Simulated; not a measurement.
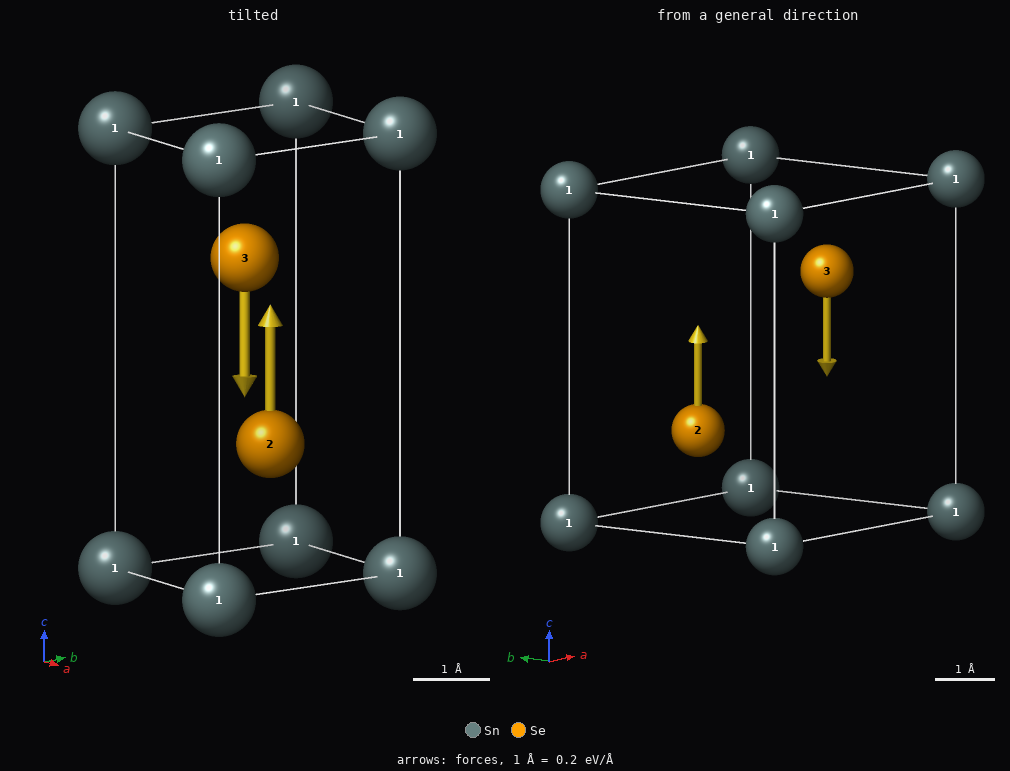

This spheres-only model is shown slightly off an axis and from a general direction. The frame is the simulation cell; atoms at its boundary are shown with their periodic copies. The arrows are the computed forces on the atoms.

System: SnSe2. The calculation used an electronic-structure code, DFT, PBE, plane waves, PAW, with E_cut = 420 eV, a 12×12×4 mesh of k-points, Fermi-Dirac smearing of 0.02 eV, no spin polarisation.

**Has this structure been optimised to equilibrium?**

No. The atoms still feel forces of up to about 0.29 eV/Å, far above a usual threshold of 0.01 to 0.03 eV/Å.

**Identify the atom with the maximum force.**

Se2 and Se3, about 0.29 eV/Å.

Provenance: a structure based on an entry of the Crystallography Open Database. The cell was then strained or its atoms displaced on purpose. It was run through an electronic-structure code as a DFT input.

The PBE single point behind this (3 atoms in its input) needed 6.3 s of wall time on 4 threads of Intel Xeon at 2.5 GHz (Skylake/Cascade Lake), with a peak memory of 0.47 GiB. The host was shared, and the program was a development build.
